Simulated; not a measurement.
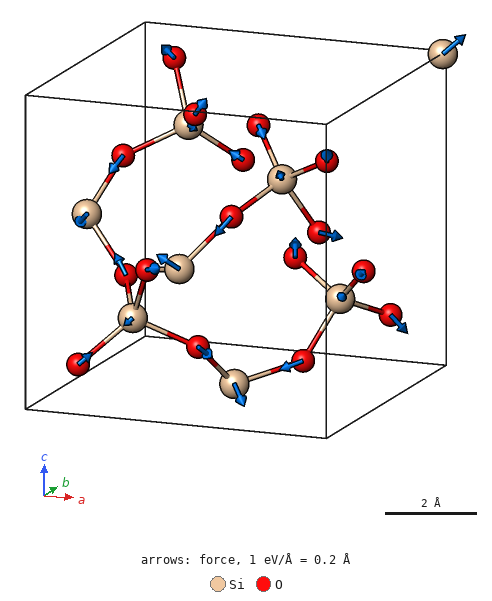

Starting geometry of solid SiO2 (set up in P2_13) with the computed forces as blue arrows. A ball-and-stick model of the cell of the calculation, seen slightly off an axis.

Level of theory: DFT, PBE, plane-wave PAW, default files, scalar-relativistic, frozen cores. Settings: plane-wave cutoff 420 eV; k-point mesh 4 × 4 × 4; occupations fermi dirac; smearing width 0.02 eV; no spin polarisation; potentials kind: paw, frozen_core: stored; atoms relaxed in a fixed cell; force threshold 0.02 eV/Å; at most 60 steps.

Question: Is this structure relaxed? If not, where do the atoms go?

Answer: It isn't relaxed: the largest force vector, on Si atoms, is 3.48 eV/Å. The final displacements follow the starting forces only in part (cosine between the two patterns 0.61). The largest moves, 0.35 Å, are those of Si atoms. Largest moves by element: Si 0.35 Å, O 0.32 Å. The cell stays as it was. Near-neighbour distances that change, for instance: O–Si 1.668 → 1.625 Å, O–Si 1.649 → 1.612 Å, O–Si 1.597 → 1.624 Å. Among the angles between lasting bonds that change: O–Si–O 95.4° → 108.8°, O–Si–O 119.1° → 110.1°, Si–O–Si 138.0° → 145.5°. The space group stays P2_13 (No. 198). After 3 accepted moves (4 points after the start) the energy has fallen by 5.436 eV per cell of the calculation. The largest force component goes from 2.3 to 0.017 eV/Å. 1 step only repeated the SCF at the same geometry. Cost: 68 s on 1 thread of Intel(R) Xeon(R) 6975P-C (Granite Rapids) (shared host), peak memory 0.74 GiB.
